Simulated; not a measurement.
# A series of single points on Al$_{3}$GaN$_{4}$

System: Al$_{3}$GaN$_{4}$ (P-43m, 8 atoms in the cell).
Method: DFT PBE, scalar-relativistic, plane waves, PAW, no spin polarisation.

The 7 runs differ only in the geometry, by a strain of the cell at fixed fractional positions. Against run 4, the strain is εxy = η, εxz = η and εyz = η. The structure derives from a Materials Project entry.

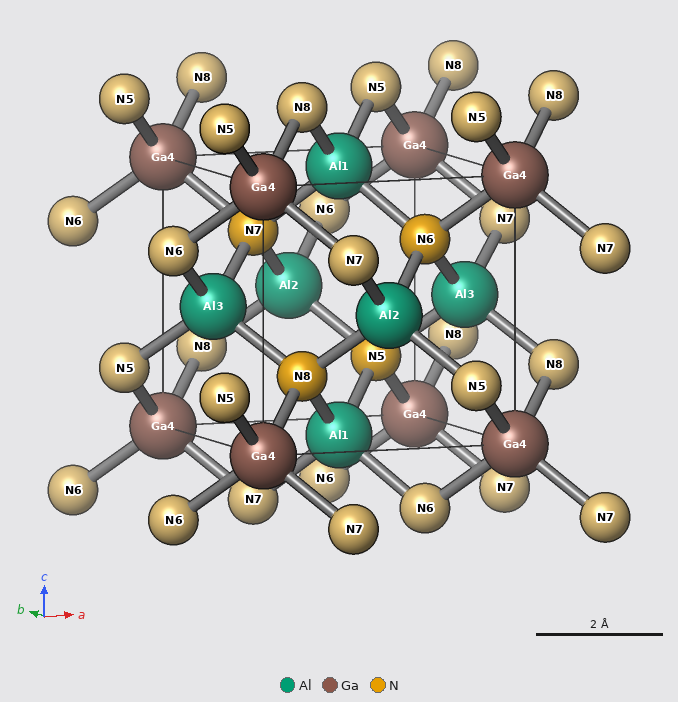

Figure 1. The structure of run 4 (ball-and-stick view of the cell of the calculation, seen slightly off an axis; neighbours outside the cell are drawn fainter; atoms are numbered from 1 in the order of the input).

### Input of run 4
```yaml
crystal:
  lattice:
    - [4.3054281228, 0.0, 0.0]
    - [0.0, 4.3054281228, 0.0]
    - [0.0, 0.0, 4.3054281228]
  atoms:
    - { symbol: Al, position: [0.5, 0.5, 0.0] }
    - { symbol: Al, position: [0.5, 0.0, 0.5] }
    - { symbol: Al, position: [0.0, 0.5, 0.5] }
    - { symbol: Ga, position: [0.0, 0.0, 0.0] }
    - { symbol: "N", position: [0.7440500565, 0.7440500565, 0.2559499435] }
    - { symbol: "N", position: [0.7440500565, 0.2559499435, 0.7440500565] }
    - { symbol: "N", position: [0.2559499435, 0.7440500565, 0.7440500565] }
    - { symbol: "N", position: [0.2559499435, 0.2559499435, 0.2559499435] }
basis:
  ecutwfc: 520.0
kpoints:
  mp_grid: { grid: [6, 6, 6] }
hamiltonian:
  xc: pbe
scf:
  occupations: { method: gaussian, width: 0.05 }
output:
  forces: true
  stress: true
  eigenvalues: true
```

Command:
```bash
dft run input.yaml --threads 2 --pin off --max-ram 4096MiB --backend cpu --events-out ev --progress --plain --runs-dir out
```

Run 3 differs from it as follows:
```diff
-    - [4.3054281228, 0.0, 0.0]
-    - [0.0, 4.3054281228, 0.0]
-    - [0.0, 0.0, 4.3054281228]
+    - [4.3054281228, -0.0814480475, -0.0814480475]
+    - [-0.0814480475, 4.3054281228, -0.0814480475]
+    - [-0.0814480475, -0.0814480475, 4.3054281228]
```

### Results, with one run withheld

| run | strain parameter η (%) | free energy per atom, from the lowest run given (meV) | pressure (GPa) | gap on the mesh (eV) |
| --- | --- | --- | --- | --- |
| 1 | −5.6701 | 393.11 | 34.39 | 2.77 |
| 2 | −3.7784 | 163.14 | 26.36 | 3.02 |
| 3 | −1.8918 | ? | ? | ? |
| 4 | 0.0000 | 0.00 | 20.62 | 3.50 |
| 5 | 1.8918 | 34.94 | 21.86 | 3.28 |
| 6 | 3.7784 | 134.10 | 25.39 | 2.96 |
| 7 | 5.6701 | 292.23 | 31.04 | 2.53 |

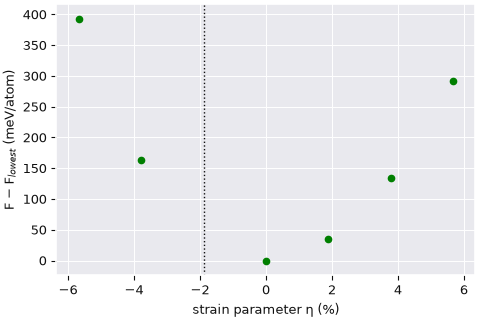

Figure 2. Free energy per atom of the runs given; the dotted line marks run 3.

What should run 3 give?

A cubic polynomial in the coordinate, fitted to the 6 runs given, misses them by at most 2.09 meV per atom. With x = η − 0.3153, it reads F = −0.92792 + 6.8935 x + 10.426 x² − 0.28408 x³ (meV per atom). At run 3 it gives 37.70 meV per atom, and the run itself gives 38.53. The fit has its minimum at η = −0.0109 %. The gap on the mesh lies between 2.53 eV (run 7) and 3.50 eV (run 4); run 3 has 3.27 eV. These are gaps of this functional on this mesh, which can miss the band edges; they aren't the measured gap.

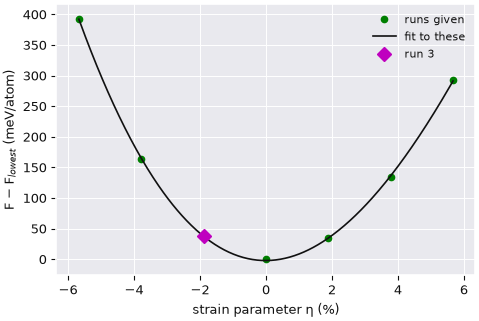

Figure 3. The fit and the withheld run.

### Output, shortened to warnings, some set-up lines, iterations and results (run 3)
```
Basis set: ecut = 520 eV, 2115 PW (Γ), exchange–correlation on 72×72×72 points (8 copies of the dense FFT grid, shifted against one another)
Symmetry: 6 space group operations
k-points: 32 of 216 (time reversal used)
Initial density: superposition of atomic densities (neutral atoms: chi_scale 0, normalization atom), corrected by the library's trained network
[...]
SCF iter   1: F=—  HF=-6939.789035 eV  |F-HF|=—  |Δ(HF+E_count)|=         —  Δρ=1.54e-3  dr2=1.43e-3  ethr=1.77e-3  ⟨swp⟩=7.1  Hψ=4752  notcnv=0
SCF iter   2: F=—  HF=-6939.789181 eV  |F-HF|=—  |Δ(HF+E_count)|=   1.46e-4  Δρ=7.70e-4  dr2=3.39e-4  ethr=3.39e-6  ⟨swp⟩=2.0  Hψ=1758  notcnv=0
SCF iter   3: F=—  HF=-6939.789258 eV  |F-HF|=—  |Δ(HF+E_count)|=   7.64e-5  Δρ=1.83e-4  dr2=2.55e-5  ethr=8.07e-7  ⟨swp⟩=2.8  Hψ=1601  notcnv=0
SCF iter   4: F=—  HF=-6939.789267 eV  |F-HF|=—  |Δ(HF+E_count)|=   9.60e-6  Δρ=5.98e-5  dr2=2.12e-6  ethr=6.08e-8  ⟨swp⟩=2.0  Hψ=1465  notcnv=0
SCF iter   5: F=—  HF=-6939.789267 eV  |F-HF|=—  |Δ(HF+E_count)|=   4.12e-8  Δρ=2.49e-5  dr2=3.23e-7  ethr=5.06e-9  ⟨swp⟩=2.0  Hψ=1470  notcnv=0
SCF iter   6: F=-6939.789267 eV  HF=-6939.789267 eV  |F-HF|=2.87e-8  |Δ(HF+E_count)|=   1.04e-7  Δρ=8.89e-6  dr2=5.67e-8  ethr=2.38e-10  ⟨swp⟩=8.1  Hψ=4013  notcnv=0
SCF 1 converged in 6 iterations: F = -6939.789267 eV  dr2 = 5.67e-8
SCF converged after 6 iterations
Free energy (F): -6939.789267 eV
Harris-Foulkes:  -6939.789267 eV  (|F-HF|=2.87e-8)
Internal energy: -6939.789267 eV  (E = F + TS)
E sigma→0 (E₀):  -6939.789267 eV
Fermi energy:    10.274069 eV
--- Per-component energies (eV) ---
  E_band       = 57.329891
  E_kinetic    = 737.848585
  E_local      = -3002.936985  (includes V_loc(G=0)·N_el)
  E_nonlocal   = 644.169380
  E_hartree    = 1324.884406
  E_xc         = -438.084308
  E_vxc        = -462.920957  (∫ρ·V_xc dr)
  E_paw        = -3907.525295  (= ΣΔE_a)
  E_vpaw       = -508.602016  (= ΣTr[D̂ρ^β])
  E_aug_tail   = 0.000024  (compensation charges beyond the density's cutoff)
  E_ewald      = -2298.145074
  E_smearing   = -0.000000  (= −TS)
  E_closure    = 0.000000  (closes the sum)
  Σ components = -6939.789267   (vs F -6939.789267, Δ=0.00e0)
--- Forces (eV/Å), atoms counted from 1 ---
  atom   1  Al    -0.58249685    -0.58249685    -0.64569749
  atom   2  Al    -0.58249685    -0.64569749    -0.58249685
  atom   3  Al    -0.64569749    -0.58249685    -0.58249685
  atom   4  Ga    -0.63166284    -0.63166284    -0.63166284
  atom   5  N      0.59871812     0.59871812     0.67388518
  atom   6  N      0.59871812     0.67388518     0.59871812
  atom   7  N      0.67388518     0.59871812     0.59871812
  atom   8  N      0.57106172     0.57106172     0.57106172
  max |Σ_I F_I| component: 2.91e-5 eV/Å
--- Stress (GPa, compression-positive) ---
       21.978758      10.584599      10.584599
       10.584599      21.978758      10.584599
       10.584599      10.584599      21.978758
  P = ⅓ Tr σ = 21.9788 GPa (219.788 kbar)
```

Time and hardware: 7 timed runs behind this (PBE single point; inputs of 8 atoms) took 6.2 to 9.2 s of wall time each (median 7.9 s), on 2 threads of Intel Xeon at 2.5 GHz (Skylake/Cascade Lake). The hosts were shared with other jobs. The program was a development build.
